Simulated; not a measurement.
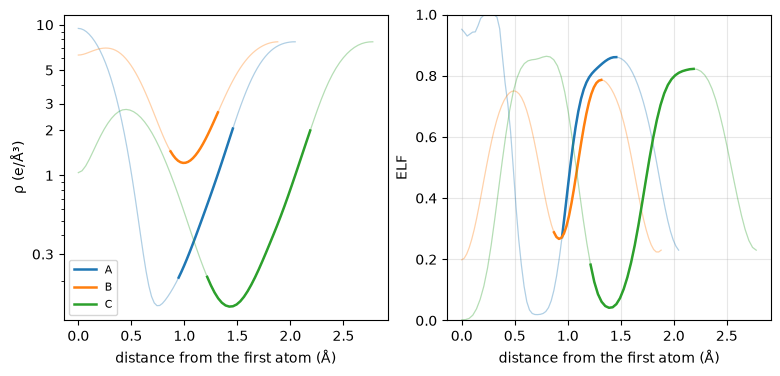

The picture shows: Sr₂LiReO₆. Valence charge density (pseudo) and electron localisation function along straight lines between neighbouring atoms. Thin, pale parts lie inside the atomic spheres.

Space group Fm-3m; a cell that goes back to a database of computed crystals (as listed there, or changed since), not necessarily the ambient phase; computed without spin polarisation.

Level of theory: DFT PBE+D3(BJ), scalar-relativistic, plane waves, PAW.

In a PAW calculation such maps are meaningful between the atoms, not at the nuclei.

```
CELL_PARAMETERS angstrom
7.85170 0.00000 0.00000
0.00000 7.85170 0.00000
0.00000 0.00000 7.85170
ATOMIC_POSITIONS crystal
Li 0.50000 0.00000 0.00000
Li 0.00000 0.50000 0.00000
Li 0.00000 0.00000 0.50000
Li 0.50000 0.50000 0.50000
Sr 0.25000 0.25000 0.25000
Sr 0.75000 0.75000 0.25000
Sr 0.75000 0.25000 0.75000
Sr 0.25000 0.75000 0.75000
Sr 0.75000 0.25000 0.25000
Sr 0.25000 0.75000 0.25000
Sr 0.25000 0.25000 0.75000
Sr 0.75000 0.75000 0.75000
Re 0.00000 0.00000 0.00000
Re 0.50000 0.50000 0.00000
Re 0.50000 0.00000 0.50000
Re 0.00000 0.50000 0.50000
O 0.23951 0.00000 0.00000
O 0.73951 0.50000 0.00000
O 0.73951 0.00000 0.50000
O 0.23951 0.50000 0.50000
O 0.76049 0.00000 0.00000
O 0.26049 0.50000 0.00000
O 0.26049 0.00000 0.50000
O 0.76049 0.50000 0.50000
O 0.00000 0.23951 0.00000
O 0.50000 0.73951 0.00000
O 0.50000 0.23951 0.50000
O 0.00000 0.73951 0.50000
O 0.50000 0.26049 0.00000
O 0.00000 0.76049 0.00000
O 0.00000 0.26049 0.50000
O 0.50000 0.76049 0.50000
O 0.00000 0.00000 0.23951
O 0.50000 0.50000 0.23951
O 0.50000 0.00000 0.73951
O 0.00000 0.50000 0.73951
O 0.50000 0.00000 0.26049
O 0.00000 0.50000 0.26049
O 0.00000 0.00000 0.76049
O 0.50000 0.50000 0.76049
```

Question: Which curve belongs to which contact (Li–O, Re–O and Sr–O)? The first atom named is at distance zero.

Answer: Curve A: Li–O (2.05 Å): the density is about 0.28 e/Å³ at the midpoint; the ELF peaks at about 0.85 in the valence shell of O, 0.6 Å from its nucleus, and falls to about 0 next to Li (a largely ionic contact). Curve B: Re–O (1.88 Å): the density is about 1.3 e/Å³ at the midpoint; the ELF peaks at about 0.80 in the valence shell of O, 0.6 Å from its nucleus, and drops to about 0.25 between the two atoms; no localised pair shows between them. Curve C: Sr–O (2.78 Å): the density is about 0.14 e/Å³ at the midpoint; the ELF is about 0.05 at the midpoint: an ionic contact with no shared pair.

Timing: the PBE+D3(BJ) cell relaxation behind this (10 atoms in its input) took 4.6 s on 2 threads of Intel Xeon Platinum 8581C (Emerald Rapids), with a peak memory of 0.54 GiB. Command: `dft run input.yaml --threads 2 --pin off --max-ram 5120MiB --backend cpu --events-out ev --progress --plain --runs-dir out`. The host was shared, so the time is rough. The program was a development build.
